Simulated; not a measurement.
# MoPt (P-6m2): a series of runs

Runs on MoPt. Level: r2SCAN. Tasks: single point, equation of state.

Program: an electronic-structure code. These are calculated values, not measurements. Logs are shortened: lines on timing, memory, paths and dates and some standing lists are left out, and cuts for length are marked.

## (1) The structure

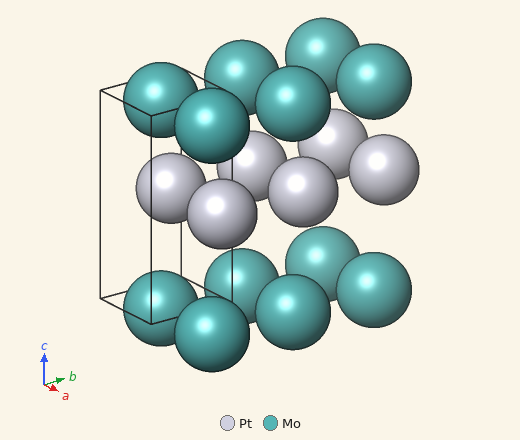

The structure, seen slightly off an axis (platinum light grey, molybdenum teal).

The cell comes from a database or a generator and needn't be the stable form of this composition.

## (2) Single point, r2SCAN, 14.67 Å³/atom (volume scaled by 0.94)

Contents of input.yaml:

```yaml
crystal:
  lattice:
    - [2.7638774491, 0.0, 0.0]
    - [-1.3819387245, 2.3935880838, 0.0]
    - [0.0, 0.0, 4.4346725177]
  atoms:
    - { symbol: Pt, position: [0.3333333333, 0.6666666667, 0.5] }
    - { symbol: Mo, position: [0.6666666667, 0.3333333333, 0.0] }
hamiltonian:
  xc: r2scan
  pseudopotentials: { kind: paw }
kpoints:
  mp_grid: { grid: [11, 11, 6] }
scf:
  occupations: { method: fermi_dirac, width: 0.05 }
output:
  forces: true
  stress: true
  eigenvalues: true
  write_density: true
  write_potential: true
  elf: true
  volumetric_format: npy
```

Potentials or basis: built-in PAW.

On the command line:

```console
$ dft run input.yaml --threads 2 --pin off --max-ram 5632MiB --backend cpu --events-out ev --progress --plain --runs-dir out
```

Standard output:

```text
Warning: RAYON_NUM_THREADS=2 ignored (pool sized by the plan → 2); use --threads N
Engine: dft, aarch64-unknown-linux-gnu
Pseudopotentials: kind: paw
Pseudopotential: Pt, paw, valence charge 18, recommended cutoff 500 eV (meta_gga), Pt.paw
Pseudopotential: Mo, paw, valence charge 14, recommended cutoff 500 eV (meta_gga), Mo.paw
Functional definition: r2SCAN
  parameter k0 = 0.174
  parameter k1 = 0.065
  parameter a1 = 4.9479
  exchange = r2scan_x(k0 = k0, k1 = k1, a1 = a1)
  correlation = r2scan_c
Crystal: 2 atoms, lattice volume = 29.338 Å³
Basis set: ecut = 500 eV, 725 PW (Γ), exchange–correlation on 96×96×144 points (64 copies of the dense FFT grid, shifted against one another)
Bands: 20, of which v1, the nominal top of the filled ones, is band 16 counted from 1 (15 counted from 0)
Symmetry: 12 space group operations
Space group: P-6m2 (ITA 187), of the structure as read, at distance tolerance 3.1e-5 Å
k-points: 64 of 726 (time reversal used)
Non-local potential: Pt, projectors of the file, l = 0: 3, l = 1: 2, l = 2: 2, l = 3: 1
Non-local potential: Mo, projectors of the file, l = 0: 3, l = 1: 2, l = 2: 2, l = 3: 1
PAW form: soft (Blöchl's): semilocal exchange-correlation on the pseudo side does not see the compensation charge
PAW frozen core: Pt, regenerated for the run's functional (the file was generated under x = pbe(κ = 0.804, μ = 0.2195149727645171), c = pbe(β = 0.06672455060314922))
PAW frozen core: Mo, regenerated for the run's functional (the file was generated under x = pbe(κ = 0.804, μ = 0.2195149727645171), c = pbe(β = 0.06672455060314922))
PAW one-centre angular grid: Pt, 590 points (default); XC on 160 Gauss nodes
PAW one-centre angular grid: Mo, 590 points (default); XC on 160 Gauss nodes
Initial density: superposition of atomic densities (neutral atoms: chi_scale 0, normalization atom), corrected by the library's trained network
Initial wavefunctions: pseudopotential atomic-orbital guess
Functional: x = r2scan, c = r2scan; τ floored in thin density (d = 2e-4 eV/Å³)
SCF iter   1: F=—  HF=-17504.690352 eV  |F-HF|=—  |Δ(HF+E_count)|=         —  Δρ=2.68e-2  dr2=4.38e-1  dr2_τ=5.78e-2  ethr=1.77e-3  ⟨swp⟩=5.6  Hψ=5508  notcnv=0
preconditioner: auto → none  [metal: Δε(μ)=0.058 eV  Ē_g=7.111 eV  σ=0.050 eV  W_gap=0.28  n_scr=8 (ndim 8)  ℏωp=27.4 eV  f_vac=0.000  D(μ)=0.79/eV (n_scr^D=2)  sad-step TF]
SCF iter   2: F=—  HF=-17504.653229 eV  |F-HF|=—  |Δ(HF+E_count)|=   3.71e-2  Δρ=7.77e-3  dr2=7.34e-3  dr2_τ=2.01e-2  ethr=1.37e-3  ⟨swp⟩=2.0  Hψ=2013  notcnv=0
SCF iter   3: F=—  HF=-17504.658718 eV  |F-HF|=—  |Δ(HF+E_count)|=   5.49e-3  Δρ=4.35e-3  dr2=4.24e-3  dr2_τ=3.63e-4  ethr=2.29e-5  ⟨swp⟩=2.1  Hψ=1884  notcnv=0
SCF iter   4: F=—  HF=-17504.659945 eV  |F-HF|=—  |Δ(HF+E_count)|=   1.23e-3  Δρ=1.64e-3  dr2=9.31e-4  dr2_τ=6.09e-5  ethr=1.32e-5  ⟨swp⟩=2.3  Hψ=1713  notcnv=0
SCF iter   5: F=—  HF=-17504.660070 eV  |F-HF|=—  |Δ(HF+E_count)|=   1.26e-4  Δρ=2.65e-4  dr2=9.47e-6  dr2_τ=9.36e-7  ethr=2.91e-6  ⟨swp⟩=2.3  Hψ=1768  notcnv=0
SCF iter   6: F=—  HF=-17504.660087 eV  |F-HF|=—  |Δ(HF+E_count)|=   1.67e-5  Δρ=5.67e-5  dr2=3.24e-7  dr2_τ=4.62e-8  ethr=2.96e-8  ⟨swp⟩=2.0  Hψ=1841  notcnv=0
SCF iter   7: F=—  HF=-17504.660087 eV  |F-HF|=—  |Δ(HF+E_count)|=   6.31e-7  Δρ=1.48e-5  dr2=1.81e-7  dr2_τ=7.47e-9  ethr=3.13e-10  ⟨swp⟩=9.3  Hψ=9001  notcnv=0
SCF iter   8: F=-17504.660087 eV  HF=-17504.660087 eV  |F-HF|=3.35e-10  |Δ(HF+E_count)|=   1.08e-8  Δρ=1.33e-6  dr2=2.73e-10  dr2_τ=9.43e-11  ethr=3.13e-10  ⟨swp⟩=6.6  Hψ=7611  notcnv=0
SCF 1 converged in 8 iterations: F = -17504.660087 eV  dr2 = 2.73e-10
SCF converged after 8 iterations
Free energy (F): -17504.660087 eV
Harris-Foulkes:  -17504.660087 eV  (|F-HF|=3.35e-10)
Internal energy: -17504.650374 eV  (E = F + TS)
E sigma→0 (E₀):  -17504.655231 eV
Entropy (-TS):   -0.009713 eV (-4.857 meV/atom)
Fermi energy:    23.591700 eV
--- Per-component energies (eV) ---
  E_band       = -186.345512
  E_kinetic    = 1081.886263
  E_local      = -2240.601588  (includes V_loc(G=0)·N_el)
  E_nonlocal   = 343.077894
  E_hartree    = 814.959336
  E_xc         = -430.704084
  E_vxc        = -597.147737  (∫ρ·V_xc dr)
  E_paw        = -12696.996695  (= ΣΔE_a)
  E_vpaw       = -442.358002  (= ΣTr[D̂ρ^β])
  E_aug_tail   = 0.000157  (compensation charges beyond the density's cutoff)
  E_vtau       = 38.878334  (kinetic-family band-sum trace: ∫τ·v_τ [+ j·A + Jᵃ·Aᵃ] dr)
  E_ewald      = -4375.818960
  E_core_change = -0.452698  (= ΣΔE_core)
  E_smearing   = -0.009713  (= −TS)
  E_closure    = -0.000000  (closes the sum)
  Σ components = -17504.660087   (vs F -17504.660087, Δ=0.00e0)
--- Forces (eV/Å), atoms counted from 1 ---
  atom   1  Pt     0.00000000     0.00000000     0.00000000
  atom   2  Mo     0.00000000    -0.00000000     0.00000000
  max |Σ_I F_I| component: 3.70e-17 eV/Å
--- Stress (GPa, compression-positive) ---
       10.607786       0.000000       0.000000
        0.000000      10.607786       0.000000
        0.000000       0.000000      13.990043
  P = ⅓ Tr σ = 11.7352 GPa (117.352 kbar)
--- Band table (eV; the first three rows and the last of 64) ---
  k-point 0: bands = ["-77.7118", "-39.5561", "-31.4740", "-31.0670", "-31.0670", "-13.0013", "-12.1373", "-12.1373", "13.4470", "16.4693", "19.3177", "19.3177", "20.7829", "20.8880", "20.8880", "22.7545", "22.7545", "23.8823", "25.9947", "25.9947"]
  k-point 1: bands = ["-77.7118", "-39.5574", "-31.4703", "-31.0670", "-31.0670", "-13.0142", "-12.1375", "-12.1375", "13.7137", "16.6061", "19.2692", "19.2692", "20.5398", "20.8115", "20.8115", "22.9475", "22.9475", "23.0221", "26.0098", "26.0098"]
  k-point 2: bands = ["-77.7118", "-39.5598", "-31.4628", "-31.0669", "-31.0669", "-13.0397", "-12.1380", "-12.1380", "14.3329", "17.0259", "19.1926", "19.1926", "19.7288", "20.6406", "20.6406", "21.6993", "23.3907", "23.3907", "25.9707", "25.9707"]
  k-point 63: bands = ["-77.6823", "-39.3165", "-31.4099", "-31.3891", "-31.3107", "-13.1704", "-12.9190", "-12.7891", "17.5202", "17.6538", "18.2908", "18.5356", "19.3196", "21.4434", "22.3327", "23.1009", "23.9511", "26.0453", "29.9065", "31.9914"]
```

It took 7 s on 2 threads of Arm Neoverse V1, shared host; peak memory 0.43 GiB.

What came out:

```yaml
Free_energy: -17504.6601 eV
Pressure: 11.7 GPa
Band_gap_on_the_k_mesh: none (metal or under the smearing width)
```

## (3) Single point, r2SCAN, 14.98 Å³/atom (volume scaled by 0.96)

Edit input.yaml of step 2 so:

```diff
@@ -2,5 +2,5 @@
   lattice:
-    - [2.7638774491, 0.0, 0.0]
-    - [-1.3819387245, 2.3935880838, 0.0]
-    - [0.0, 0.0, 4.4346725177]
+    - [2.7833420161, 0.0, 0.0]
+    - [-1.391671008, 2.4104448933, 0.0]
+    - [0.0, 0.0, 4.4659036349]
   atoms:
@@ -19,5 +19 @@
   eigenvalues: true
-  write_density: true
-  write_potential: true
-  elf: true
-  volumetric_format: npy
```

Potentials or basis: built-in PAW.

On the command line:

```console
$ dft run input.yaml --threads 2 --pin off --max-ram 5632MiB --backend cpu --events-out ev --progress --plain --runs-dir out
```

Wall time 5.3 s (2 threads of Arm Neoverse V1, shared host); peak memory 0.43 GiB.

Results (log left out):

| Quantity | Value |
| --- | --- |
| Free energy | -17504.6923 eV |
| Pressure | 4.9 GPa |
| Band gap on the k mesh | none (metal or under the smearing width) |

## (4) Single point, r2SCAN, 15.29 Å³/atom (volume scaled by 0.98)

Edit input.yaml of step 3 so:

```diff
@@ -2,5 +2,5 @@
   lattice:
-    - [2.7833420161, 0.0, 0.0]
-    - [-1.391671008, 2.4104448933, 0.0]
-    - [0.0, 0.0, 4.4659036349]
+    - [2.8025380848, 0.0, 0.0]
+    - [-1.4012690424, 2.4270691765, 0.0]
+    - [0.0, 0.0, 4.4967039436]
   atoms:
```

On the command line:

```console
$ dft run input.yaml --threads 2 --pin off --max-ram 5632MiB --backend cpu --events-out ev --progress --plain --runs-dir out
```

Wall time 5.4 s (2 threads of Arm Neoverse V1, shared host); peak memory 0.44 GiB.

The run converged. Its results:

```
Free energy            : -17504.6993 eV
Pressure               : -1.2 GPa
Band gap on the k mesh : none (metal or under the smearing width)
```

## (5) Single point, r2SCAN, 15.61 Å³/atom

Edit input.yaml of step 4 so:

```diff
@@ -2,5 +2,5 @@
   lattice:
-    - [2.8025380848, 0.0, 0.0]
-    - [-1.4012690424, 2.4270691765, 0.0]
-    - [0.0, 0.0, 4.4967039436]
+    - [2.8214747274, 0.0, 0.0]
+    - [-1.4107373637, 2.44346879, 0.0]
+    - [0.0, 0.0, 4.527088]
   atoms:
```

On the command line:

```console
$ dft run input.yaml --threads 2 --pin off --max-ram 5632MiB --backend cpu --events-out ev --progress --plain --runs-dir out
```

Run time: 5.8 s. Hardware: 2 threads of Arm Neoverse V1, shared host; peak memory 0.44 GiB.

It converged, with:

```
Free energy            : -17504.6842 eV
Pressure               : -6.5 GPa
Band gap on the k mesh : none (metal or under the smearing width)
```

## (6) Single point, r2SCAN, 15.92 Å³/atom (volume scaled by 1.02)

Edit input.yaml of step 5 so:

```diff
@@ -2,5 +2,5 @@
   lattice:
-    - [2.8214747274, 0.0, 0.0]
-    - [-1.4107373637, 2.44346879, 0.0]
-    - [0.0, 0.0, 4.527088]
+    - [2.8401605351, 0.0, 0.0]
+    - [-1.4200802675, 2.4596511741, 0.0]
+    - [0.0, 0.0, 4.557069589]
   atoms:
```

Potentials or basis: built-in PAW.

On the command line:

```console
$ dft run input.yaml --threads 2 --pin off --max-ram 5632MiB --backend cpu --events-out ev --progress --plain --runs-dir out
```

Wall time 5.8 s (2 threads of Arm Neoverse V1, shared host); peak memory 0.43 GiB.

The run converged. Its results:

```
Free energy            : -17504.6492 eV
Pressure               : -11.3 GPa
Band gap on the k mesh : none (metal or under the smearing width)
```

## (7) Single point, r2SCAN, 16.23 Å³/atom (volume scaled by 1.04)

Edit input.yaml of step 6 so:

```diff
@@ -2,5 +2,5 @@
   lattice:
-    - [2.8401605351, 0.0, 0.0]
-    - [-1.4200802675, 2.4596511741, 0.0]
-    - [0.0, 0.0, 4.557069589]
+    - [2.8586036527, 0.0, 0.0]
+    - [-1.4293018264, 2.4756233825, 0.0]
+    - [0.0, 0.0, 4.5866617791]
   atoms:
```

On the command line:

```console
$ dft run input.yaml --threads 2 --pin off --max-ram 5632MiB --backend cpu --events-out ev --progress --plain --runs-dir out
```

Run time: 4.9 s. Hardware: 2 threads of Arm Neoverse V1, shared host; peak memory 0.43 GiB.

It converged, with:

```
Free energy            : -17504.5967 eV
Pressure               : -15.6 GPa
Band gap on the k mesh : none (metal or under the smearing width)
```

## (8) Single point, r2SCAN, 16.54 Å³/atom (volume scaled by 1.06)

Edit input.yaml of step 7 so:

```diff
@@ -2,5 +2,5 @@
   lattice:
-    - [2.8586036527, 0.0, 0.0]
-    - [-1.4293018264, 2.4756233825, 0.0]
-    - [0.0, 0.0, 4.5866617791]
+    - [2.8768118102, 0.0, 0.0]
+    - [-1.4384059051, 2.4913921095, 0.0]
+    - [0.0, 0.0, 4.615876973]
   atoms:
@@ -19 +19,5 @@
   eigenvalues: true
+  write_density: true
+  write_potential: true
+  elf: true
+  volumetric_format: npy
```

On the command line:

```console
$ dft run input.yaml --threads 2 --pin off --max-ram 5632MiB --backend cpu --events-out ev --progress --plain --runs-dir out
```

Run time: 6.4 s. Hardware: 2 threads of Arm Neoverse V1, shared host; peak memory 0.45 GiB.

The run converged. Its results:

```yaml
Free_energy: -17504.5285 eV
Pressure: -19.3 GPa
Band_gap_on_the_k_mesh: none (metal or under the smearing width)
```

## (9) Equation of state, r2SCAN

Potentials or basis: built-in PAW.

No new run: the results of the series are fitted here.

What came out:

```
Equilibrium volume                        : 15.23 Å³/atom
Bulk modulus at fixed shape and positions : 285 GPa
Pressure derivative of the bulk modulus   : 4.8
```

Energy against volume, from the lowest point:
| volume (Å³/atom) | energy (meV/atom) |
| --- | --- |
| 14.669 | 19.63 |
| 14.981 | 3.54 |
| 15.293 | 0.00 |
| 15.605 | 7.60 |
| 15.917 | 25.08 |
| 16.230 | 51.35 |
| 16.542 | 85.40 |

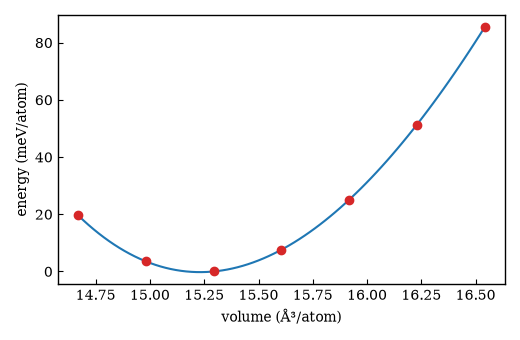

Energy against volume with the fitted curve.

Caveat: the cell was scaled at fixed shape and fractional positions, which overstates the stiffness of a crystal with free parameters, most of all of layers and chains; the PAW data sets were made with another functional, which shifts forces and pressure a little.
